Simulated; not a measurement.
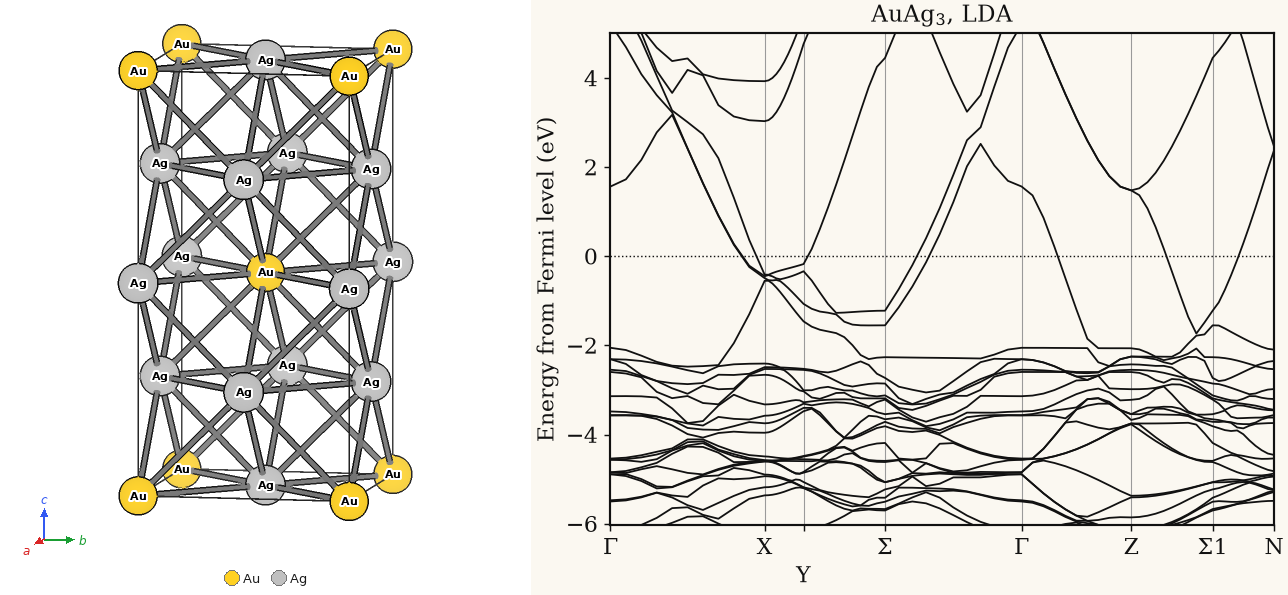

Band structure, beside the structure. Energies are counted from the Fermi level. The path runs straight from each named point to the next.

The material is AuAg₃, space group I4/mmm (No. 139), 4 atoms in the primitive cell; a = 4.119 Å, c = 8.195 Å (tetragonal axes).

Method: LDA, all-electron LAPW, no spin polarisation, no spin-orbit coupling, 9×9×9 k mesh, Fermi-Dirac smearing of 0.05 eV.

Q: Metal, semiconductor or insulator?

A: A metal: 3 bands cross the Fermi level along this path.

Q: On which lines of the path do bands cross the Fermi level?

A: Bands cross the Fermi level on Γ–X, Y–Σ, Σ–Γ, Γ–Z, Z–Σ1 and Σ1–N, and not on X–Y.

Q: Which levels at Z lie nearest to the Fermi level?

A: At Z the nearest levels lie 2.06 eV below and 1.48 eV above the Fermi level.

Spin-orbit coupling is left out, which matters for Au. The cell is at −9 GPa in this functional. The cell comes from a database of computed structures, and whether it is the stable form of this composition wasn't checked. Bands are joined in order of energy, so crossings between the computed points show as kinks or gaps. In reduced coordinates of the cell that was run, X is (0.5, −0.5, 0), Y is (0.5, −0.5, 0.126), Σ is (0.313, −0.313, 0.313), Z is (0.5, 0.5, −0.5), Σ1 is (0.687, 0.313, −0.313) and N is (0.5, 0, 0).

The LDA band structure behind this (4 atoms in its input) needed 64 s of wall time on 2 threads of Arm Neoverse V1, with a peak memory of 0.81 GiB. The command was `dft run input.yaml --threads 2 --pin off --max-ram 8192MiB --backend cpu --events-out ev --progress --plain --runs-dir out`. The host was shared, and the program was a development build.
